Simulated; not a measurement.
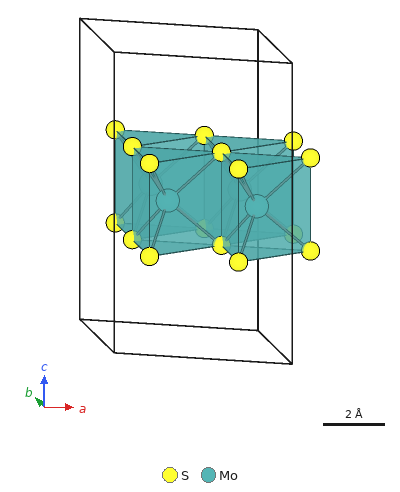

**Figure 1.** The input geometry (polyhedral view of the 2 × 2 repeat of the cell, with the vacuum cut short, seen slightly off an axis; polyhedra are completed across the faces of the cell).

## Run report: MoS2, geometry relaxation

The run: geometry relaxation of MoS2 (slab, 3 atoms in the cell). Method and program: DFT PBE+D3(BJ), scalar-relativistic, plane waves, PAW, no spin polarisation.

The structure derives from an entry of the Crystallography Open Database.

## Log
```
Warning: output.stress: scf.convergence.dr2_threshold = 9e-9 eV (the default of a walk held to its f_tol) is looser than the 3e-10 eV advised for a printed stress (1e-10 eV for each atom of the cell: 3). What an SCF threshold leaves in a stress goes as its square root, and in the free energy as the threshold itself, and one threshold admits the most on a small cell: of the crystals measured, under no hybrid functional and no lock of the moments, on runs that ended without the residual-converged pass, on stresses that held no estimate of that error, the worst erred by over 100 MPa in a component at 1e-7 eV an atom and by under 5 at 1e-10. Every solve of this run answers to scf.convergence.dr2_threshold, and the tensor of one is reported: a single SCF on the reported geometry and on this run's grids (its basis.xc_grid and basis.ecutrho_ratio typed), with scf.convergence.dr2_threshold at 3e-10 eV or tighter, prints it and tightens no other solve. Else set scf.convergence.dr2_threshold to 3e-10 eV or tighter. The threshold is an SCF's pass mark: one that does not reach it within its budget of iterations ends unconverged, or closes short of it on a stop that the run arms, and scf.convergence.dr2_threshold's page says what that costs each kind of run
Engine: dft, x86_64-unknown-linux-gnu
Pseudopotentials: kind: paw
Pseudopotential: S, paw, valence charge 6, recommended cutoff 420 eV (normal), S.paw
Pseudopotential: Mo, paw, valence charge 14, recommended cutoff 420 eV (normal), Mo.paw
Functional definition: PBE
  parameter kappa = 0.804
  parameter beta = 0.06672455060314922
  exchange = pbe_x(kappa = kappa, mu = beta*pi^2/3)
  correlation = pbe_c(beta = beta)
Crystal: 3 atoms, lattice volume = 275.763 Å³
Basis set: ecut = 420 eV, 5323 PW (Γ), exchange–correlation on 48×48×432 points (8 copies of the dense FFT grid, shifted against one another)
Bands: 17, of which v1, the nominal top of the filled ones, is band 13 counted from 1 (12 counted from 0)
Symmetry: 4 space group operations
Space group: Amm2 (ITA 38), of the structure as read, at distance tolerance 6.5e-5 Å
k-points: 43 of 144 (time reversal used)
Non-local potential: S, projectors of the file, l = 0: 2, l = 1: 2, l = 2: 2
Non-local potential: Mo, projectors of the file, l = 0: 3, l = 1: 2, l = 2: 2, l = 3: 1
PAW form: soft (Blöchl's): semilocal exchange-correlation on the pseudo side does not see the compensation charge
PAW one-centre angular grid: S, 110 points (default); XC on 64 Gauss nodes
PAW one-centre angular grid: Mo, 590 points (default); XC on 64 Gauss nodes
Initial density: superposition of atomic densities (neutral atoms: chi_scale 0, normalization atom), corrected by the library's trained network
Initial wavefunctions: pseudopotential atomic-orbital guess
Functional: x = pbe(κ = 0.804, μ = 0.2195149727645171), c = pbe(β = 0.06672455060314922)
SCF iter   1: F=—  HF=-6763.752425 eV  |F-HF|=—  |Δ(HF+E_count)|=         —  Δρ=2.47e-3  dr2=6.66e-3  ethr=1.77e-3  ⟨swp⟩=16.7  Hψ=7959  notcnv=0
preconditioner: auto → Resta (q_TF=auto, 1.841 Å⁻¹)  ε∞=2.4  [insulator: Δε(μ)=1.817 eV  Ē_g=8.162 eV  σ=0.020 eV  W_gap=1.00  n_scr=18 (ndim 8)  ℏωp=9.5 eV  f_vac=0.780  D(μ)=0.00/eV (n_scr^D=0)  ε∞_Penn≈2.4  vacuum switching on, ρ_ref=4.8e-3 e/Å³]
SCF iter   2: F=—  HF=-6763.758778 eV  |F-HF|=—  |Δ(HF+E_count)|=   6.35e-3  Δρ=1.47e-3  dr2=4.23e-3  ethr=2.56e-5  ⟨swp⟩=3.8  Hψ=2387  notcnv=0
SCF iter   3: F=—  HF=-6763.760733 eV  |F-HF|=—  |Δ(HF+E_count)|=   1.95e-3  Δρ=9.54e-4  dr2=3.13e-3  ethr=1.63e-5  ⟨swp⟩=3.4  Hψ=1603  notcnv=0
SCF iter   4: F=—  HF=-6763.761368 eV  |F-HF|=—  |Δ(HF+E_count)|=   6.36e-4  Δρ=6.60e-5  dr2=1.27e-5  ethr=1.20e-5  ⟨swp⟩=2.7  Hψ=1241  notcnv=0
SCF iter   5: F=—  HF=-6763.761372 eV  |F-HF|=—  |Δ(HF+E_count)|=   3.94e-6  Δρ=3.15e-5  dr2=2.59e-6  ethr=4.90e-8  ⟨swp⟩=3.9  Hψ=1894  notcnv=0
SCF iter   6: F=—  HF=-6763.761374 eV  |F-HF|=—  |Δ(HF+E_count)|=   1.81e-6  Δρ=7.08e-6  dr2=2.82e-7  ethr=9.97e-9  ⟨swp⟩=3.0  Hψ=1400  notcnv=0
SCF iter   7: F=-6763.761374 eV  HF=-6763.761374 eV  |F-HF|=9.40e-9  |Δ(HF+E_count)|=   6.44e-8  Δρ=1.82e-6  dr2=8.60e-9  ethr=8.65e-10  ⟨swp⟩=18.7  Hψ=8548  notcnv=0
SCF 1 converged in 7 iterations: F = -6763.761374 eV  dr2 = 8.60e-9
  greatest PAW one-centre occupation: 0.998 electrons in one spin orbital (limit 2), on the Mo atom at site 1 (counted from 0), in its partial waves of l = 0
relax step   1: F+E_penalty+E_count = -6763.76137412 eV  Δ(F+E_penalty+E_count) = +0.000e0 eV  max|allowed force component| = 8.546e-2 eV/Å  Δτ_max = 0.0000 Å  (7 SCF iters, dr2 threshold 2.25e-7 eV, accepted)
Initial density: handed on by an earlier stage of this run
Initial wavefunctions: those handed on with the density
iter 1 solved again at ethr=9.05e-7 eV; its pass at ethr=3.10e-3 eV (dr2=2.35e-4 eV) is discarded
SCF iter   1: F=—  HF=-6763.761812 eV  |F-HF|=—  |Δ(HF+E_count)|=         —  Δρ=2.46e-4  dr2=2.35e-4  ethr=9.05e-7  ⟨swp⟩=3.1  Hψ=3268  notcnv=0
preconditioner: auto → Resta (q_TF=auto, 1.841 Å⁻¹)  ε∞=2.4  [insulator: Δε(μ)=1.829 eV  Ē_g=8.150 eV  σ=0.020 eV  W_gap=1.00  n_scr=18 (ndim 8)  ℏωp=9.5 eV  f_vac=0.780  D(μ)=0.00/eV (n_scr^D=0)  ε∞_Penn≈2.4  vacuum switching on, ρ_ref=4.8e-3 e/Å³]
SCF iter   2: F=—  HF=-6763.761795 eV  |F-HF|=—  |Δ(HF+E_count)|=   1.68e-5  Δρ=1.85e-4  dr2=2.28e-4  ethr=9.03e-7  ⟨swp⟩=2.7  Hψ=1285  notcnv=0
SCF iter   3: F=—  HF=-6763.761764 eV  |F-HF|=—  |Δ(HF+E_count)|=   3.09e-5  Δρ=8.68e-5  dr2=1.81e-5  ethr=8.79e-7  ⟨swp⟩=2.7  Hψ=1046  notcnv=0
SCF iter   4: F=—  HF=-6763.761762 eV  |F-HF|=—  |Δ(HF+E_count)|=   2.22e-6  Δρ=2.11e-5  dr2=1.37e-6  ethr=6.96e-8  ⟨swp⟩=3.3  Hψ=1479  notcnv=0
SCF iter   5: F=-6763.761762 eV  HF=-6763.761762 eV  |F-HF|=2.85e-8  |Δ(HF+E_count)|=   1.34e-7  Δρ=5.02e-6  dr2=7.15e-8  ethr=1.76e-9  ⟨swp⟩=19.3  Hψ=8900  notcnv=0
SCF 2 converged in 5 iterations: F = -6763.761762 eV  dr2 = 7.15e-8
relax step   2: F+E_penalty+E_count = -6763.76176186 eV  Δ(F+E_penalty+E_count) = -3.877e-4 eV  max|allowed force component| = 3.331e-2 eV/Å  Δτ_max = 0.0063 Å  (5 SCF iters, dr2 threshold 4.56e-7 eV, accepted)
SCF iter   1: F=—  HF=-6763.761842 eV  |F-HF|=—  |Δ(HF+E_count)|=         —  Δρ=6.55e-5  dr2=1.85e-5  ethr=6.66e-7  ⟨swp⟩=2.9  Hψ=2156  notcnv=0
preconditioner: auto → Resta (q_TF=auto, 1.841 Å⁻¹)  ε∞=2.4  [insulator: Δε(μ)=1.823 eV  Ē_g=8.153 eV  σ=0.020 eV  W_gap=1.00  n_scr=18 (ndim 8)  ℏωp=9.5 eV  f_vac=0.781  D(μ)=0.00/eV (n_scr^D=0)  ε∞_Penn≈2.4  vacuum switching on, ρ_ref=4.8e-3 e/Å³]
SCF iter   2: F=—  HF=-6763.761823 eV  |F-HF|=—  |Δ(HF+E_count)|=   1.94e-5  Δρ=5.21e-5  dr2=1.90e-5  ethr=7.10e-8  ⟨swp⟩=3.5  Hψ=1869  notcnv=0
SCF iter   3: F=—  HF=-6763.761820 eV  |F-HF|=—  |Δ(HF+E_count)|=   2.60e-6  Δρ=2.05e-5  dr2=1.41e-6  ethr=7.10e-8  ⟨swp⟩=2.6  Hψ=1042  notcnv=0
SCF iter   4: F=-6763.761820 eV  HF=-6763.761820 eV  |F-HF|=3.91e-8  |Δ(HF+E_count)|=   1.90e-7  Δρ=4.93e-6  dr2=6.52e-8  ethr=2.67e-10  ⟨swp⟩=16.3  Hψ=9361  notcnv=0
SCF 3 converged in 4 iterations: F = -6763.761820 eV  dr2 = 6.52e-8
relax step   3: F+E_penalty+E_count = -6763.76182011 eV  Δ(F+E_penalty+E_count) = -5.825e-5 eV  max|allowed force component| = 2.311e-3 eV/Å  Δτ_max = 0.0017 Å  (4 SCF iters, dr2 threshold 6.93e-8 eV, accepted)
iter 1 solved again at ethr=2.30e-10 eV; its pass at ethr=3.10e-3 eV (dr2=5.98e-8 eV) is discarded
SCF iter   1: F=—  HF=-6763.761829 eV  |F-HF|=—  |Δ(HF+E_count)|=         —  Δρ=4.81e-6  dr2=5.96e-8  ethr=2.30e-10  ⟨swp⟩=1.0  Hψ=2494  notcnv=0
preconditioner: auto → Resta (q_TF=auto, 1.841 Å⁻¹)  ε∞=2.4  [insulator: Δε(μ)=1.823 eV  Ē_g=8.154 eV  σ=0.020 eV  W_gap=1.00  n_scr=18 (ndim 8)  ℏωp=9.5 eV  f_vac=0.781  D(μ)=0.00/eV (n_scr^D=0)  ε∞_Penn≈2.4  vacuum switching on, ρ_ref=4.8e-3 e/Å³]
SCF iter   2: F=—  HF=-6763.761820 eV  |F-HF|=—  |Δ(HF+E_count)|=   8.88e-6  Δρ=2.94e-6  dr2=5.37e-8  ethr=2.29e-10  ⟨swp⟩=3.3  Hψ=1601  notcnv=0
SCF iter   3: F=-6763.761820 eV  HF=-6763.761820 eV  |F-HF|=3.50e-9  |Δ(HF+E_count)|=   5.76e-9  Δρ=1.88e-6  dr2=8.88e-9  ethr=3.46e-11  ⟨swp⟩=12.8  Hψ=7470  notcnv=0
SCF 4 converged in 3 iterations: F = -6763.761820 eV  dr2 = 8.88e-9
relax step   4: F+E_penalty+E_count = -6763.76182014 eV  Δ(F+E_penalty+E_count) = -2.842e-8 eV  max|allowed force component| = 2.311e-3 eV/Å  Δτ_max = 0.0000 Å  (3 SCF iters, accepted)
```

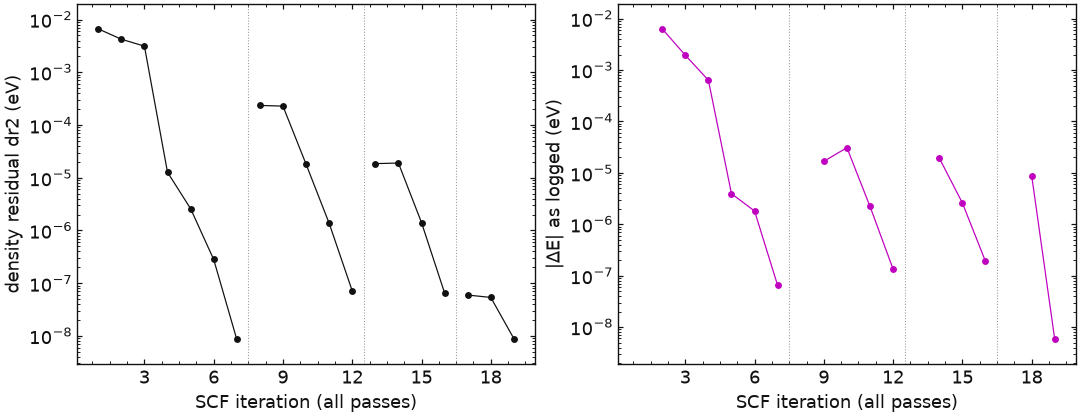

**Figure 2.** Convergence of the self-consistent field: density residual dr2 and size of the energy change against the SCF iteration. The dotted lines part the SCF passes of the relaxation: geometry steps, rejected trials and re-solves on a re-selected basis. The passes take 7, 5, 4 and 3 iterations.

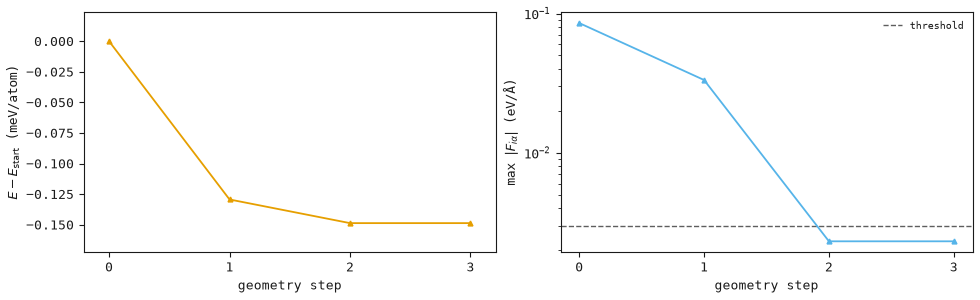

**Figure 3.** Progress of the relaxation, step by step (the first geometry is step 0 here and step 1 in the log). Over 3 geometry steps the energy falls by 0.1 meV per atom. Largest force component: 0.085 eV/Å at the start, 0.0023 eV/Å at the end. The largest moves, 0.005 Å, are those of S1 and S3. Largest moves by element: S 0.005 Å, Mo 0.002 Å. The lattice vectors keep their values. (Atoms are counted from 1 in the order of the input.)

```
SCF converged after 3 iterations
Free energy (F): -6763.761820 eV
Harris-Foulkes:  -6763.761820 eV  (|F-HF|=3.50e-9)
Internal energy: -6763.761820 eV  (E = F + TS)
E sigma→0 (E₀):  -6763.761820 eV
Fermi energy:    -4.988712 eV
--- Per-component energies (eV) ---
  E_band       = -575.607741
  E_kinetic    = 656.678041
  E_local      = -49245.132450  (includes V_loc(G=0)·N_el)
  E_nonlocal   = 199.166203
  E_hartree    = 24186.162336
  E_xc         = -378.703179
  E_vxc        = -405.245944  (∫ρ·V_xc dr)
  E_paw        = -4401.575612  (= ΣΔE_a)
  E_vpaw       = -153.397265  (= ΣTr[D̂ρ^β])
  E_aug_tail   = 0.000038  (compensation charges beyond the density's cutoff)
  E_ewald      = 22220.607051
  E_disp       = -0.964249  (pairwise vdW)
  E_smearing   = -0.000000  (= −TS)
  E_closure    = -0.000000  (closes the sum)
  Σ components = -6763.761820   (vs F -6763.761820, Δ=0.00e0)
--- Forces (eV/Å), atoms counted from 1 ---
  atom   1  S     -0.00000000     0.00115526     0.00044777
  atom   2  Mo     0.00000000    -0.00231114     0.00000000
  atom   3  S     -0.00000000     0.00115526    -0.00044777
  max |Σ_I F_I| component: 6.13e-7 eV/Å
--- 2D stress c σ (N/m, compression-positive) ---
        1.127618       0.000000       0.000000
        0.000000       0.234824       0.000000
        0.000000       0.000000       0.000000
  P = ½ c Tr σ = 0.6812 N/m
--- Band table (eV; the first three rows and the last of 43) ---
  k-point 0: bands = ["-66.7301", "-40.8956", "-40.6457", "-40.6321", "-20.1110", "-18.8075", "-11.6197", "-8.5009", "-8.4104", "-7.8052", "-7.3507", "-7.2969", "-6.0349", "-3.0593", "-3.0121", "-2.8472", "-2.7731"]
  k-point 1: bands = ["-66.7273", "-40.8900", "-40.6745", "-40.6384", "-20.0040", "-18.7629", "-11.4974", "-8.7341", "-8.2986", "-8.2454", "-7.4644", "-7.0811", "-6.0764", "-3.1923", "-3.1517", "-2.8922", "-2.8314"]
  k-point 2: bands = ["-66.7193", "-40.8745", "-40.7523", "-40.6558", "-19.6993", "-18.6363", "-11.1895", "-9.2719", "-8.8978", "-7.9872", "-7.8584", "-7.0199", "-6.2873", "-3.6313", "-3.2422", "-3.1677", "-2.4201"]
  k-point 42: bands = ["-66.6851", "-40.9856", "-40.8198", "-40.8085", "-18.1336", "-17.9579", "-11.1224", "-10.9265", "-9.5157", "-9.2314", "-8.8313", "-7.5785", "-6.4283", "-3.6637", "-2.8899", "-2.8098", "-1.1891"]
--- Relaxed structure (4 steps of the walk, 4 accepted, 0 SCFs on fresh bases) ---
  F+E_penalty+E_count = -6763.76182014 eV   max|allowed force component| = 2.311e-3 eV/Å
  cell:  # Å, volume = 275.7628 Å³
    - [3.1290021559, 2.8636547049584978e-11, 0.0]
    - [-1.564501077975, 2.7316485437856817, 0.0]
    - [0.0, 0.0, 32.2630185773]
  atoms:
    - { symbol: S, position: [0.33348079509793965, 0.6669615901958796, 0.4512854890553323] }
    - { symbol: Mo, position: [0.6663717431541204, 0.33274348630824074, 0.5] }
    - { symbol: S, position: [0.33348079509793965, 0.6669615901958796, 0.5487145109446676] }
```

## Trajectory as extended XYZ (Å, eV, eV/Å), 4 frames, from step=1 to step=4
```
3
Lattice="3.1290 0.0000 0.0000 -1.5645 2.7316 0.0000 0.0000 0.0000 32.2630" Properties=species:S:1:pos:R:3:forces:R:3 step=1 energy=-6763.76137
S     0.0000    1.8211   14.5643    0.0000   0.0267  -0.0855
Mo    1.5645    0.9105   16.1315    0.0000  -0.0533   0.0000
S     0.0000    1.8211   17.6987    0.0000   0.0267   0.0855
3
Lattice="3.1290 0.0000 0.0000 -1.5645 2.7316 0.0000 0.0000 0.0000 32.2630" Properties=species:S:1:pos:R:3:forces:R:3 step=2 energy=-6763.76176
S     0.0000    1.8220   14.5581    0.0000  -0.0012   0.0333
Mo    1.5645    0.9088   16.1315    0.0000   0.0024   0.0000
S     0.0000    1.8220   17.7049    0.0000  -0.0012  -0.0333
3
Lattice="3.1290 0.0000 0.0000 -1.5645 2.7316 0.0000 0.0000 0.0000 32.2630" Properties=species:S:1:pos:R:3:forces:R:3 step=3 energy=-6763.76182
S     0.0000    1.8219   14.5598    0.0000   0.0012   0.0005
Mo    1.5645    0.9089   16.1315    0.0000  -0.0023   0.0000
S     0.0000    1.8219   17.7032    0.0000   0.0012  -0.0005
3
Lattice="3.1290 0.0000 0.0000 -1.5645 2.7316 0.0000 0.0000 0.0000 32.2630" Properties=species:S:1:pos:R:3:forces:R:3 step=4 energy=-6763.76182
S     0.0000    1.8219   14.5598    0.0000   0.0012   0.0004
Mo    1.5645    0.9089   16.1315    0.0000  -0.0023   0.0000
S     0.0000    1.8219   17.7032    0.0000   0.0012  -0.0004
```

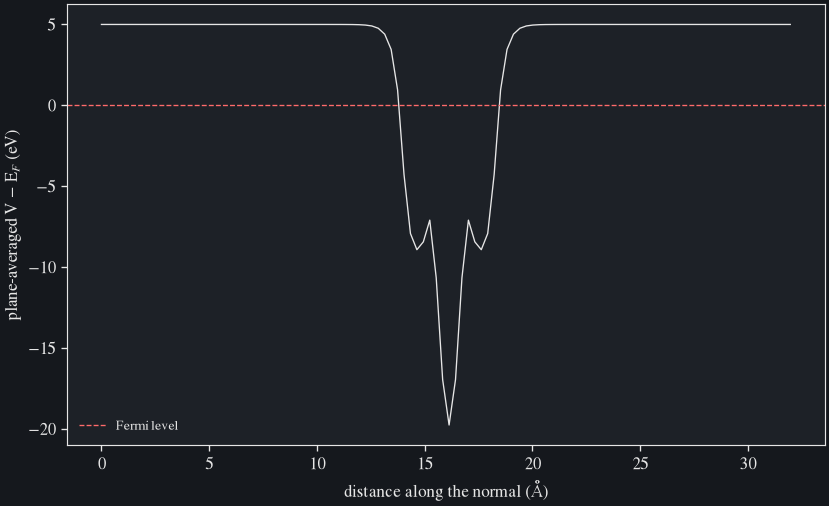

**Figure 4.** Plane average of the electrostatic potential energy of an electron across the cell, from the Fermi level. The vacuum level lies 4.99 eV above the Fermi level.

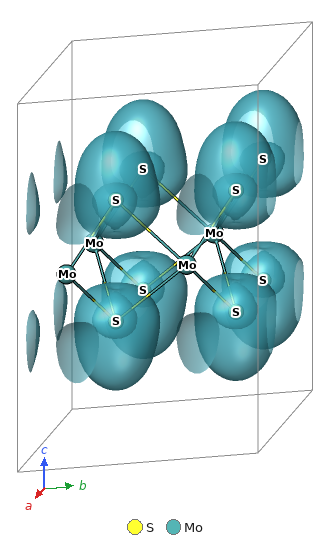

**Figure 5.** Isosurface of the electron localisation function at 0.7 (cyan), seen slightly off an axis. Only the valence region is drawn (cores and ρ < 0.01 e/Å³ removed). Sticks mark near contacts. Counts are for one cell; the picture repeats the cell along the surface.  Values along some short contacts: Mo–S (2.40 Å): the ELF is about 0.45 at the midpoint. The plotted fields are those of the smooth pseudo-waves, so they aren't physical inside the PAW spheres.

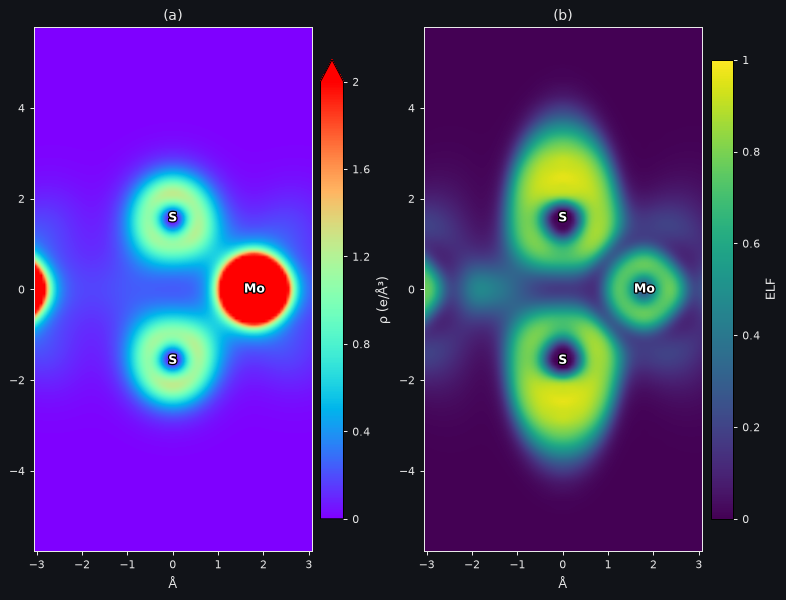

**Figure 6.** (a) valence charge density (pseudo); (b) electron localisation function on the (110) plane of the calculation cell, a cut from vacuum to vacuum. The section cuts through S and Mo sites. Mo–S (2.40 Å): ρ is about 0.62 e/Å³ halfway; the ELF is about 0.45 at the midpoint. The density dies away to nearly zero in the vacuum. The strong features right at Mo lie inside the PAW spheres (semicore, d or f shells) and say nothing about bonding.

This output came from the following input.

## Input file
```yaml
crystal:
  lattice:
    - [3.1290021559, 0.0, 0.0]
    - [-1.564501078, 2.7316485438, 0.0]
    - [0.0, 0.0, 32.2630185773]
  atoms:
    - { symbol: S, position: [0.3333333333, 0.6666666667, 0.4514239523] }
    - { symbol: Mo, position: [0.6666666667, 0.3333333333, 0.5] }
    - { symbol: S, position: [0.3333333333, 0.6666666667, 0.5485760477] }
  periodic: [true, true, false]
basis:
  ecutwfc: 420
kpoints:
  mp_grid: { grid: [12, 12, 1] }
hamiltonian:
  xc: pbe
  dispersion: d3bj
scf:
  occupations: { method: gaussian, width: 0.02 }
output:
  forces: true
  stress: true
  eigenvalues: true
  write_density: true
  write_potential: true
  elf: true
  volumetric_format: npy
relax:
  adjacent_minimum: "off"
  f_tol: 0.003
  max_steps: 40
```

Launch command:
```bash
dft run input.yaml --threads 1 --pin off --max-ram 2560MiB --backend cpu --events-out ev --progress --plain --runs-dir out
```

## Summary

```json
{"quantity": "outcome", "value": "converged"}
{"quantity": "electrons treated", "value": "26"}
{"quantity": "free energy", "value": "−6763.7618 eV"}
{"quantity": "vacuum level above the Fermi level, top face", "value": "4.99 eV"}
{"quantity": "vacuum level above the Fermi level, bottom face", "value": "4.99 eV"}
{"quantity": "Fermi energy", "value": "−4.989 eV"}
{"quantity": "gap on the k-point mesh", "value": "1.82 eV"}
{"quantity": "final volume", "value": "275.76 Å³"}
{"quantity": "vacuum level above the Fermi level (upper face)", "value": "4.99 eV"}
{"quantity": "largest force (length of the vector) at the end", "value": "0.002 eV/Å"}
{"quantity": "hardware", "value": "1 thread of Intel Xeon @ 2.90GHz (Ice Lake), 192 GiB of memory available, shared host"}
{"quantity": "wall time", "value": "76 s"}
{"quantity": "peak memory", "value": "0.6 GiB"}
```

## Remarks

Warnings of the run: the SCF threshold is looser than advised for the printed stress.
